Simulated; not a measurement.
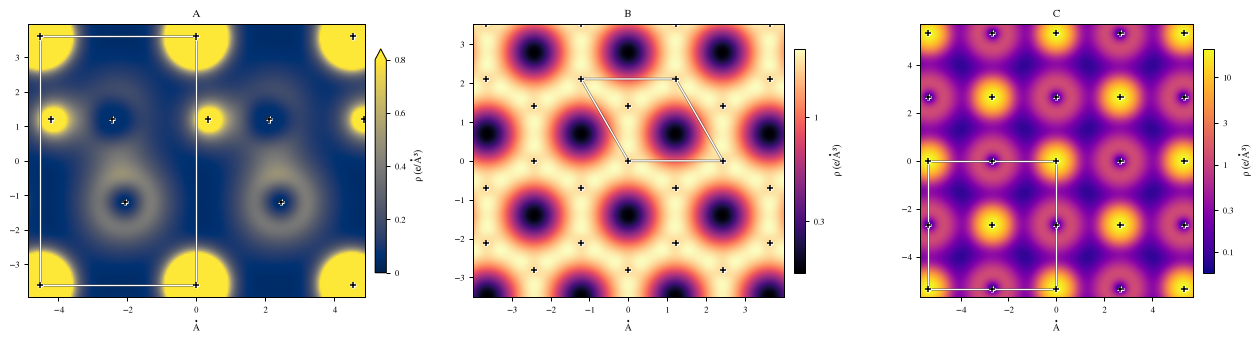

The valence electron density of 3 systems, each on a plane through atoms (crosses mark nuclei in the plane).

Theory: DFT, PBEsol, PAW with the program's default frozen-core files, scalar-relativistic; relaxation of cell and atoms.

System 1: AgBr, the (010) plane of the conventional cell. Space group Fm-3m; computed pressure about 15 GPa in this cell.

System 2: C, the (001) plane of the conventional cell. Space group P6₃/mmc; computed pressure about 15 GPa in this cell.

```
C
1.0
     2.43333    0.00000    0.00000
    -1.21666    2.10732    0.00000
     0.00000    0.00000    5.70515
C
4
Direct
  0.00000 0.00000 0.75000
  0.00000 0.00000 0.25000
  0.33333 0.66667 0.75000
  0.66667 0.33333 0.25000
```

System 3: SrAlSiH, the (110) plane of the conventional cell. Space group P3m1; a structure from a database of computed crystals, not necessarily the ambient phase; computed pressure about 4 GPa in this cell.

**Match each panel to its system.**

Panel A is system 3, SrAlSiH: the plane holds Sr, Al, Si and H. Al–H (1.77 Å): ρ at the midpoint is about 0.34 e/Å³. Panel B is system 2, C: the plane holds C. C–C (1.40 Å): ρ at the midpoint is about 2.1 e/Å³. Panel C is system 1, AgBr: the plane holds Ag and Br. Ag–Br (2.67 Å): the density is about 0.33 e/Å³ at the midpoint.

Timing: 3 timed runs behind this (PBEsol relaxation; inputs of 2 to 4 atoms) took 5.6 to 26 s of wall time each, on one thread of Arm Neoverse V1 or Arm Neoverse V2. Launch command: `dft run input.yaml --threads 1 --pin off --max-ram 3072MiB --backend cpu --events-out ev --progress --plain --runs-dir out`. The hosts were shared, and the program was a development build.
